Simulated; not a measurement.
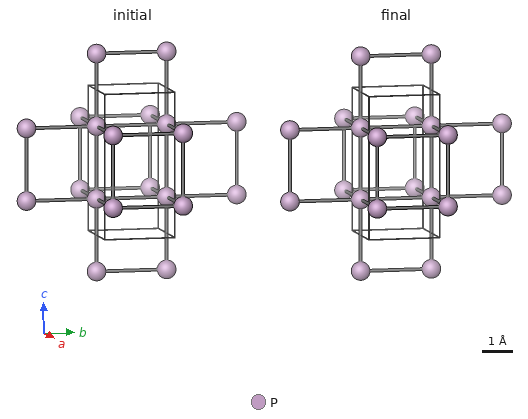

The structure of crystalline P (a generated structure, set up in P4/mmm) before (left) and after (right) a relaxation, at one scale.

The picture is a ball-and-stick view of the cell of the calculation, seen slightly off an axis.

Case: Bi → P on all its sites, cell and atoms relaxed.

Computed with DFT PBE, scalar-relativistic, plane waves, PAW.

The input:
```yaml
crystal:
  lattice:
    - [2.4304383845, 0.0, 0.0151261928]
    - [0.0, 2.4300270545, 0.0]
    - [-0.0307952057, 0.0, 4.9480957359]
  atoms:
    - { symbol: P, position: [0.4999989919, 0.0, 0.25] }
    - { symbol: P, position: [0.5000010081, 0.0, 0.75] }
basis:
  ecutwfc: 420
kpoints:
  mp_grid: { grid: [18, 18, 8] }
hamiltonian:
  xc: pbe
scf:
  occupations: { method: gaussian, width: 0.1 }
output:
  forces: true
  stress: true
  eigenvalues: true
relax:
  adjacent_minimum: "off"
  f_tol: 0.01
  max_steps: 60
  cell: { stress_tol: 0.1 }
```

Run as
```bash
dft run input.yaml --threads 1 --pin off --max-ram 2560MiB --backend cpu --events-out ev --progress --plain --runs-dir out
```

### Summarise the run.

The atoms keep their places relative to the cell (all moves are under 0.005 Å). Cell: a 2.430 → 2.452 Å (+0.9 %), b 2.430 → 2.451 Å (+0.9 %), c 4.948 → 4.876 Å (−1.5 %). Volume +0.3 %. Near-neighbour distances that change, for instance: P1–P2 2.474 → 2.438 Å, P1–P1 2.430 → 2.452 Å. The space group, which depends on the tolerance, stays P4/mmm (No. 123). Over 3 accepted moves (5 points after the start) the energy falls by 4.7 meV per atom. All forces vanish by symmetry, so only the cell relaxes. Pressure: 0.58 GPa at the start and −0.01 GPa at the end. The SCF was repeated twice at an unchanged geometry on a basis and grid sized afresh for the cell, which shifted the energy by less than 0.05 meV per atom at most.

Cost: the PBE cell relaxation behind this (2 atoms in its input) took 62 s of wall time on one thread of Arm Neoverse V1, with a peak memory of 0.43 GiB. The host was shared, so the time is rough. The program was a development build.
